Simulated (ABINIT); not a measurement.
Single-point calculation, with input and output: TaP

- system: TaP (I4₁md, 4 atoms in the cell)
- method: Kohn-Sham DFT of a periodic cell, PBE, PseudoDojo NC SR PBE v0.4.1 standard, no spin polarisation (ABINIT 10.8.3)

The structure derives from a Materials Project entry.

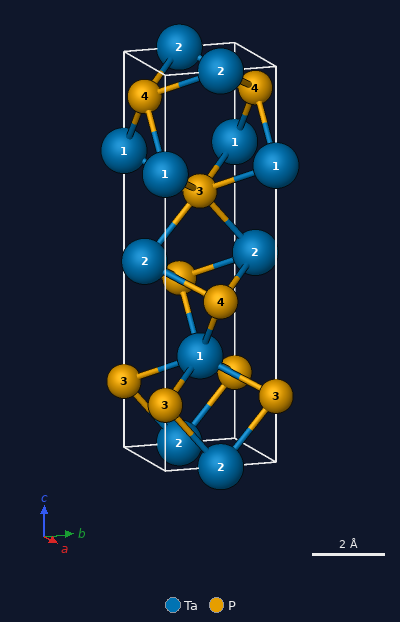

**Figure 1.** The structure (ball-and-stick view of the cell 2 times as large as that of the calculation, set on its symmetry axes, seen slightly off an axis; atoms are numbered from 1 in the order of the input). An atom can appear more than once, as a periodic image. Near neighbours in the periodic cell (some may lie outside the picture): Ta has 6 P at 2.53 to 2.54 Å; P has 6 Ta at 2.53 to 2.54 Å.

**Results in brief**

| quantity | value |
| --- | --- |
| outcome | converged |
| space group (tolerance 0.01 Å) | I4₁md (109) |
| electrons treated | 36 |
| free energy | −3923.7968 eV |
| Fermi energy | 12.118 eV |
| gap on the k-point mesh | none (metallic) |
| pressure | 1.60 GPa |
| largest force (length of the vector) | 0.013 eV/Å |
| hardware | 4 threads of Intel Xeon @ 2.90GHz (Ice Lake), 12 GiB of memory available, shared host |
| wall time | 90 s (CPU time 6 min) |
| peak memory | 0.48 GiB |

**Remarks**

Spin–orbit coupling is left out, which matters for Ta.

**The input**
```
# Pseudopotentials
pp_dirpath "./"
pseudos "Ta.upf, P.upf"

# Structure
acell 3*1.0
rprim
    -3.1416689263     3.1416689263    10.7727551424
     3.1416689263    -3.1416689263    10.7727551424
     3.1416689263     3.1416689263   -10.7727551424
ntypat 2
znucl 73 15
natom 4
typat 1 1 2 2
xred
     0.7495844200     0.7495844200     0.0000000000
     0.4995844200     0.9995844200     0.5000000000
     0.1664175700     0.1664175700     0.0000000000
     0.9164175700     0.4164175700     0.5000000000

# Plane-wave basis
ecut 26.0

# k points
kptopt 1
ngkpt 8 8 8
nshiftk 1
shiftk 0.0 0.0 0.0

# Exchange and correlation
ixc 11

# Bands and occupations
nband 22
occopt 3
tsmear 0.00183747

# SCF cycle
nstep 100
tolvrs 1.0e-10

# Output
iomode 3
prtwf 0
prteig 0
prtebands 0
enunit 2
prtden 1
prtvha 1
prtvclmb 1
prtpot 1
prtelf 1
```

Launched with:
```bash
mpirun --bind-to none -np 4 abinit run.abi > log 2>&1
```

**Output**
```
.Version 10.8.3 of ABINIT
 Symmetries : space group I4_1 m d (#109); Bravais tI (body-center tetrag.)
================================================================================
 Values of the parameters that define the memory need of the present run
     intxc =       0    ionmov =       0      iscf =       7    lmnmax =       8
     lnmax =       8     mgfft =      54  mpssoang =       4    mqgrid =    3001
     natom =       4  nloc_mem =       1    nspden =       1   nspinor =       1
    nsppol =       1      nsym =       8    n1xccc =    2501    ntypat =       2
    occopt =       3   xclevel =       2
       mpw =        2716          nfft =      157464          nkpt =          59
================================================================================
================================================================================

--------------------------------------------------------------------------------
------------- Echo of variables that govern the present computation ------------
--------------------------------------------------------------------------------
 -outvars: echo values of preprocessed input variables --------
            acell      1.0000000000E+00  1.0000000000E+00  1.0000000000E+00 Bohr
              amu      1.80947900E+02  3.09737620E+01
             ecut      2.60000000E+01 Hartree
           enunit           2
                       outvar_i_n : Printing only first  50 k-points.
              ixc          11
                       outvar_i_n : Printing only first  50 k-points.
         kptrlatt        8    0    0      0    8    0      0    0    8
          kptrlen      5.02667028E+01
            natom           4
            nband          22
            ngfft          54      54      54
             nkpt          59
            nstep         100
             nsym           8
           ntypat           2
                       prtocc : prtvol=0, do not print more k-points.
           occopt           3
        prtebands           0
           prteig           0
           prtelf           1
           prtpot           1
         prtvclmb           1
           prtvha           1
            prtwf           0
            rprim     -3.1416689263E+00  3.1416689263E+00  1.0772755142E+01
                       3.1416689263E+00 -3.1416689263E+00  1.0772755142E+01
                       3.1416689263E+00  3.1416689263E+00 -1.0772755142E+01
          spgroup         109
           tolvrs      1.00000000E-10
           tsmear      1.83747000E-03 Hartree
            typat      1  1  2  2
                       outvars : Printing only first  50 k-points.
           xangst     -6.9652854341E-17  1.6359789725E-16  8.5463065833E+00
                       1.6624995989E+00  6.7073588659E-17  5.6959583252E+00
                       7.7282842829E-18  1.3128747076E-17  1.8973921230E+00
                       0.0000000000E+00  1.6624995989E+00  4.7477403811E+00
            xcart     -1.3162481859E-16  3.0915522057E-16  1.6150178830E+01
                       3.1416689263E+00  1.2675071285E-16  1.0763801259E+01
                       1.4604340718E-17  2.4809736349E-17  3.5855514660E+00
                       0.0000000000E+00  3.1416689263E+00  8.9719290372E+00
             xred      7.4958442000E-01  7.4958442000E-01  2.8254155059E-17
                       4.9958442000E-01  9.9958442000E-01  5.0000000000E-01
                       1.6641757000E-01  1.6641757000E-01  6.2727928995E-18
                       9.1641757000E-01  4.1641757000E-01  5.0000000000E-01
            znucl       73.00000   15.00000

================================================================================

 chkinp: Checking input parameters for consistency.

================================================================================
== DATASET  1 ==================================================================

--- !DatasetInfo
iteration_state: {dtset: 1, }
dimensions: {natom: 4, nkpt: 59, mband: 22, nsppol: 1, nspinor: 1, nspden: 1, mpw: 2716, }
cutoff_energies: {ecut:  26.0, pawecutdg:  -1.0, }
electrons: {nelect:   3.60000000E+01, charge:   0.00000000E+00, occopt:   3.00000000E+00, tsmear:   1.83747000E-03, }
meta: {optdriver: 0, ionmov: 0, optcell: 0, iscf: 7, paral_kgb: 0, }
...

 Exchange-correlation functional for the present dataset will be:
  GGA: Perdew-Burke-Ernzerhof functional - ixc=11
  J.P.Perdew, K.Burke, M.Ernzerhof, PRL 77, 3865 (1996)

 Real(R)+Recip(G) space primitive vectors, cartesian coordinates (Bohr,Bohr^-1):
 R(1)= -3.1416689  3.1416689 10.7727551  G(1)=  0.0000000  0.1591511  0.0464134
 R(2)=  3.1416689 -3.1416689 10.7727551  G(2)=  0.1591511  0.0000000  0.0464134
 R(3)=  3.1416689  3.1416689-10.7727551  G(3)=  0.1591511  0.1591511  0.0000000
 Unit cell volume ucvol=  4.2531198E+02 bohr^3
 Angles (23,13,12)=  1.48718864E+02  1.48718864E+02  4.48252889E+01 degrees

 getcut: wavevector=  0.0000  0.0000  0.0000  ngfft=  54  54  54
         ecut(hartree)=     26.000   => boxcut(ratio)=   2.01891

--- Pseudopotential description ------------------------------------------------
- pspini: atom type   1  psp file is ./Ta.upf
12 -101130 3 -1 1450                          pspcod,pspxc,lmax,lloc,mmax
     nproj     2     2     2     2

- pspini: atom type   2  psp file is ./P.upf
12 -101130 2 -1 1298                          pspcod,pspxc,lmax,lloc,mmax
     nproj     2     2     2     0

   2.14165808E+03                                ecore*ucvol(ha*bohr**3)
--------------------------------------------------------------------------------

================================================================================

--- !BeginCycle
iteration_state: {dtset: 1, }
solver: {iscf: 7, nstep: 100, nline: 4, wfoptalg: 0, }
tolerances: {tolvrs: 1.00E-10, }
...

     iter   Etot(hartree)      deltaE(h)  residm     vres2
 ETOT  1  -144.07106251562    -1.441E+02 7.172E-02 4.064E+02
 ETOT  2  -144.16779389682    -9.673E-02 4.563E-02 2.986E+02
 ETOT  3  -144.19667011978    -2.888E-02 7.022E-03 1.400E+00
 ETOT  4  -144.19686265404    -1.925E-04 4.819E-03 7.538E-02
 ETOT  5  -144.19687119424    -8.540E-06 2.765E-03 2.741E-03
 ETOT  6  -144.19687151144    -3.172E-07 2.253E-03 1.965E-05
 ETOT  7  -144.19687151905    -7.611E-09 1.862E-03 9.657E-07
 ETOT  8  -144.19687151963    -5.848E-10 1.413E-03 7.114E-09
 ETOT  9  -144.19687151968    -5.099E-11 1.075E-03 3.754E-09
 ETOT 10  -144.19687151969    -5.485E-12 6.346E-04 8.743E-11

 At SCF step   10       vres2   =  8.74E-11 < tolvrs=  1.00E-10 =>converged.

 Compute ELF
--------------------------------------------------------------------------------

 Compute kinetic energy density

 Compute gradient of the electron density
 Electron Localization Function (ELF) [min:0;max:1]
)     Maximum=    8.5453E-01  at reduced coord.    0.2037    0.9815    0.7778
)     Minimum=    7.7054E-08  at reduced coord.    0.1667    0.1667    0.0000
   Integrated=    1.8071E+02

--------------------------------------------------------------------------------
 End of ELF section

 Cartesian components of stress tensor (hartree/bohr^3)
  sigma(1 1)= -5.78274469E-05  sigma(3 2)=  0.00000000E+00
  sigma(2 2)= -5.78274469E-05  sigma(3 1)=  0.00000000E+00
  sigma(3 3)= -4.72658918E-05  sigma(2 1)=  0.00000000E+00

--- !ResultsGS
iteration_state: {dtset: 1, }
comment   : Summary of ground state results
lattice_vectors:
- [ -3.1416689,   3.1416689,  10.7727551, ]
- [  3.1416689,  -3.1416689,  10.7727551, ]
- [  3.1416689,   3.1416689, -10.7727551, ]
lattice_lengths: [  11.65300,   11.65300,   11.65300, ]
lattice_angles: [148.719, 148.719,  44.825, ] # degrees, (23, 13, 12)
lattice_volume:   4.2531198E+02
convergence: {deltae: -5.485E-12, res2:  8.743E-11, residm:  6.346E-04, diffor: null, }
etotal    :  -1.44196872E+02
entropy   :   0.00000000E+00
fermie    :   4.45335841E-01
cartesian_stress_tensor: # hartree/bohr^3
- [ -5.78274469E-05,   0.00000000E+00,   0.00000000E+00, ]
- [  0.00000000E+00,  -5.78274469E-05,   0.00000000E+00, ]
- [  0.00000000E+00,   0.00000000E+00,  -4.72658918E-05, ]
pressure_GPa:   1.5978E+00
xred      :
- [  7.4958E-01,   7.4958E-01,   2.8254E-17, Ta]
- [  4.9958E-01,   9.9958E-01,   5.0000E-01, Ta]
- [  1.6642E-01,   1.6642E-01,   6.2728E-18,  P]
- [  9.1642E-01,   4.1642E-01,   5.0000E-01,  P]
cartesian_forces: # hartree/bohr
- [ -1.97156779E-20,   4.80469579E-20,  -2.62142071E-04, ]
- [ -1.97156779E-20,  -1.14583368E-19,  -2.62142071E-04, ]
- [ -1.47947113E-20,  -1.24218414E-21,   2.62142071E-04, ]
- [  5.42260670E-20,   6.77785942E-20,   2.62142071E-04, ]
force_length_stats: {min:   2.62142071E-04, max:   2.62142071E-04, mean:   2.62142071E-04, }
...

 Integrated electronic density in atomic spheres:
 ------------------------------------------------
 Atom  Sphere_radius  Integrated_density
    1        2.00000          9.25070512
    2        2.00000          9.23967898
    3        2.00000          2.90852840
    4        2.00000          2.92483778
================================================================================

 ----iterations are completed or convergence reached----

 Mean square residual over all n,k,spin=   54.818E-07; max=  63.458E-05
 reduced coordinates (array xred) for    4 atoms
       0.749584420000      0.749584420000      0.000000000000
       0.499584420000      0.999584420000      0.500000000000
       0.166417570000      0.166417570000      0.000000000000
       0.916417570000      0.416417570000      0.500000000000
 rms dE/dt=  2.8240E-03; max dE/dt=  2.8255E-03; dE/dt below (all hartree)
    1       0.002825534285      0.002825534285     -0.002825534285
    2       0.002825534285      0.002825534285     -0.002825534285
    3      -0.002822450393     -0.002822450393      0.002822450393
    4      -0.002822450393     -0.002822450393      0.002822450393

 cartesian coordinates (angstrom) at end:
    1     -0.00000000000000     0.00000000000000     8.54630658327680
    2      1.66249959887220     0.00000000000000     5.69595832521242
    3      0.00000000000000     0.00000000000000     1.89739212304323
    4      0.00000000000000     1.66249959887220     4.74774038110761

 cartesian forces (hartree/bohr) at end:
    1     -0.00000000000000     0.00000000000000    -0.00026214207059
    2     -0.00000000000000    -0.00000000000000    -0.00026214207059
    3     -0.00000000000000    -0.00000000000000     0.00026214207059
    4      0.00000000000000     0.00000000000000     0.00026214207059
 frms,max,avg= 1.5134780E-04 2.6214207E-04   0.000E+00  0.000E+00 -1.431E-07 h/b

 cartesian forces (eV/Angstrom) at end:
    1     -0.00000000000000     0.00000000000000    -0.01347988725147
    2     -0.00000000000000    -0.00000000000000    -0.01347988725147
    3     -0.00000000000000    -0.00000000000000     0.01347988725147
    4      0.00000000000000     0.00000000000000     0.01347988725147
 frms,max,avg= 7.7826165E-03 1.3479887E-02   0.000E+00  0.000E+00 -7.360E-06 e/A
 length scales=  1.000000000000  1.000000000000  1.000000000000 bohr
              =  0.529177210544  0.529177210544  0.529177210544 angstroms
 Fermi (or HOMO) energy (hartree) =   0.44534   Average Vxc (hartree)=  -0.45537
 Eigenvalues (hartree) for nkpt=  59  k points:
 kpt#   1, nband= 22, wtk=  0.00195, kpt=  0.0000  0.0000  0.0000 (reduced coord)
  -2.05720   -2.05662   -0.83184   -0.82636   -0.82636   -0.82132   -0.82132   -0.81978
  -0.05882    0.04355    0.18601    0.32089    0.35180    0.35180    0.35359    0.37238
   0.38496    0.38496    0.48394    0.51874    0.53972    0.56130
      occupation numbers for kpt#   1
   2.00000    2.00000    2.00000    2.00000    2.00000    2.00000    2.00000    2.00000
   2.00000    2.00000    2.00000    2.00000    2.00000    2.00000    2.00000    2.00000
   2.00000    2.00000    0.00000    0.00000    0.00000    0.00000
 prteigrs : prtvol=0 or 1, do not print more k-points.

 Fermi (or HOMO) energy (eV) =  12.11821   Average Vxc (eV)= -12.39135
 Eigenvalues (   eV  ) for nkpt=  59  k points:
 kpt#   1, nband= 22, wtk=  0.00195, kpt=  0.0000  0.0000  0.0000 (reduced coord)
 -55.97916  -55.96348  -22.63550  -22.48628  -22.48628  -22.34922  -22.34922  -22.30740
  -1.60070    1.18514    5.06156    8.73173    9.57295    9.57295    9.62173   10.13305
  10.47541   10.47541   13.16859   14.11559   14.68655   15.27388
 prteigrs : prtvol=0 or 1, do not print more k-points.

--- !EnergyTerms
iteration_state     : {dtset: 1, }
comment             : Components of total free energy in Hartree
kinetic             :  3.95587118599529E+01
hartree             :  1.90413667508711E+01
xc                  : -3.38760502000650E+01
Ewald energy        : -1.08453568964018E+02
psp_core            :  5.03549911157456E+00
local_psp           : -7.67942826919838E+01
non_local_psp       :  1.12916742290270E+01
internal            : -1.44196649904642E+02
'-kT*entropy'       : -2.21615047931448E-04
total_energy        : -1.44196871519689E+02
total_energy_eV     : -3.92379676638437E+03
band_energy         : -1.29364617881342E+01
...

 Cartesian components of stress tensor (hartree/bohr^3)
  sigma(1 1)= -5.78274469E-05  sigma(3 2)=  0.00000000E+00
  sigma(2 2)= -5.78274469E-05  sigma(3 1)=  0.00000000E+00
  sigma(3 3)= -4.72658918E-05  sigma(2 1)=  0.00000000E+00

-Cartesian components of stress tensor (GPa)         [Pressure=  1.5978E+00 GPa]
- sigma(1 1)= -1.70134223E+00  sigma(3 2)=  0.00000000E+00
- sigma(2 2)= -1.70134223E+00  sigma(3 1)=  0.00000000E+00
- sigma(3 3)= -1.39061055E+00  sigma(2 1)=  0.00000000E+00

== END DATASET(S) ==============================================================
================================================================================

 -outvars: echo values of variables after computation  --------
            acell      1.0000000000E+00  1.0000000000E+00  1.0000000000E+00 Bohr
           etotal     -1.4419687152E+02
            fcart     -1.9715677862E-20  4.8046957918E-20 -2.6214207059E-04
                      -1.9715677862E-20 -1.1458336795E-19 -2.6214207059E-04
                      -1.4794711295E-20 -1.2421841389E-21  2.6214207059E-04
                       5.4226067019E-20  6.7778594175E-20  2.6214207059E-04
            rprim     -3.1416689263E+00  3.1416689263E+00  1.0772755142E+01
                       3.1416689263E+00 -3.1416689263E+00  1.0772755142E+01
                       3.1416689263E+00  3.1416689263E+00 -1.0772755142E+01
           strten     -5.7827446868E-05 -5.7827446868E-05 -4.7265891817E-05
                       0.0000000000E+00  0.0000000000E+00  0.0000000000E+00
           xangst     -6.9652854341E-17  1.6359789725E-16  8.5463065833E+00
                       1.6624995989E+00  6.7073588659E-17  5.6959583252E+00
                       7.7282842829E-18  1.3128747076E-17  1.8973921230E+00
                       0.0000000000E+00  1.6624995989E+00  4.7477403811E+00
             xred      7.4958442000E-01  7.4958442000E-01  2.8254155059E-17
                       4.9958442000E-01  9.9958442000E-01  5.0000000000E-01
                       1.6641757000E-01  1.6641757000E-01  6.2727928995E-18
                       9.1641757000E-01  4.1641757000E-01  5.0000000000E-01
 Calculation completed.
```
